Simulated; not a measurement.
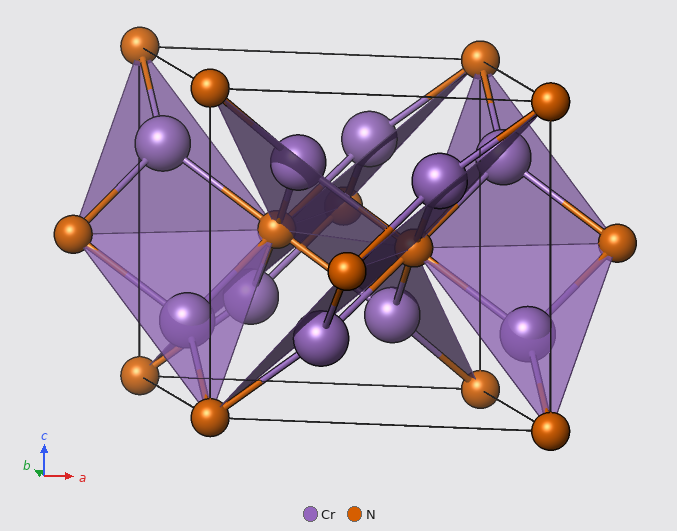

Crystal structure, polyhedral style, seen slightly off an axis. Atoms at the boundary of the conventional unit cell (the box) are drawn once for each face, edge or corner they touch. A few atoms beyond the faces are included.

Cr2N, space group P-31m (No. 162), a = 4.772 Å, b = 4.772 Å, c = 4.403 Å, α = 90.00°, β = 90.00°, γ = 120.00°. The cell started as a measured structure from the Crystallography Open Database. Earlier steps of the study may have refined or changed the cell and positions. It went into a calculation with the program.

This one geometry was computed with an electronic-structure code (DFT, plane waves, PAW) at three levels of theory: r2SCAN, LDA and PBE.

Which level gives the highest pressure at this volume, and what does that say about its equilibrium volume?

Answer. Highest: PBE (0.0 GPa), which points to the largest equilibrium volume. Lowest, with the smallest volume: LDA (-17.3 GPa). Levels within 0.5 GPa of each other can't be told apart.

How does the band gap change with the level of theory?

Answer. All levels give a metal.

Collect the results in a table.

Answer.
| level | cutoff (eV) | k-mesh of the run's cell | gap (eV) | pressure (GPa) |
| --- | --- | --- | --- | --- |
| r2SCAN | 500 | 12×12×8 | metal | -5.7 |
| LDA | 420 | 12×12×8 | metal | -17.3 |
| PBE | 420 | 12×12×8 | metal | 0.0 |

Gaps are taken on the k-mesh, the band path or extra points of each run.

Wall times with 9 atoms in the input: LDA single point, 3.7 min; PBE single point, 4.8 min; r2SCAN single point, 5.8 min. They ran on one thread of Intel Xeon at 2.7 GHz. Launch command: `dft run input.yaml --threads 1 --pin off --max-ram 2560MiB --backend cpu --events-out ev --progress --plain --runs-dir out`. The times give a sense of scale, and aren't a controlled comparison. The hosts were shared, so the times are rough. The program was a development build.
